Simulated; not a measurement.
System: HfO2.

```
Hf O
1.0
     5.16092    0.00000   -0.00534
     0.00000    5.21212    0.00000
    -0.89310    0.00000    5.27690
Hf O
4 8
Direct
  0.27573 0.45706 0.70837
  0.72427 0.95706 0.79163
  0.72427 0.54294 0.29163
  0.27573 0.04294 0.20837
  0.44918 0.74279 0.97665
  0.55082 0.24279 0.52335
  0.55082 0.25721 0.02335
  0.44918 0.75721 0.47665
  0.06712 0.32865 0.34842
  0.93288 0.82865 0.15158
  0.93288 0.67135 0.65158
  0.06712 0.17135 0.84842
```

Space group P2₁/c; a cell that goes back to a database of computed crystals (as listed there, or changed since), not necessarily the ambient phase.

Computed with DFT PBE, scalar-relativistic, plane waves, PAW.

Question: Predict the valence pseudo-density and electron localisation function between the atoms.

Answer: Hf–O (2.16 Å): ρ is about 0.63 e/Å³ halfway; the ELF peaks at about 0.85 in the valence shell of O, 0.6 Å from its nucleus, and drops to about 0.15 between the two atoms (no shared electron pair shows on this line).

Question: Does the calculation give a band gap?

Answer: It is gapped, with a Kohn–Sham gap of 4.0 eV at the computed k-points (the band edges may lie off the mesh, which would make the gap smaller).

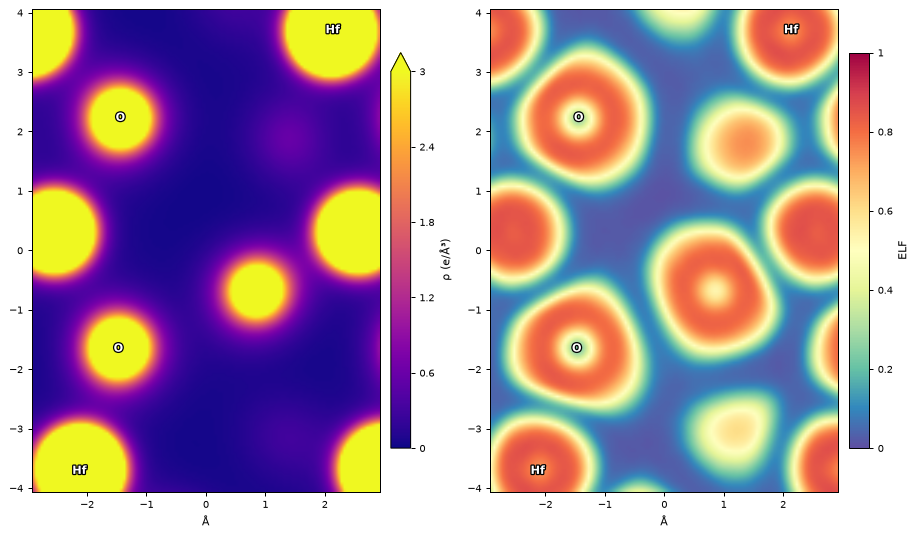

Computed valence pseudo-density and electron localisation function on the (011̄) plane of the conventional cell, in this order. Atoms just off the plane (Hf, 0.3 Å away and O, 0.3 Å away) can leave unmarked features too.

Core electrons are frozen (PAW), and the valence fields are smoothed inside the atomic spheres.

Run time: the PBE cell relaxation behind this (12 atoms in its input) needed 34 s (wall time) on 8 threads of Arm Neoverse V1, with a peak memory of 1 GiB. The command was `dft run input.yaml --threads 8 --pin off --max-ram 16384MiB --backend cpu --events-out ev --progress --plain --runs-dir out`. The host was shared with other jobs. The program was a development build.
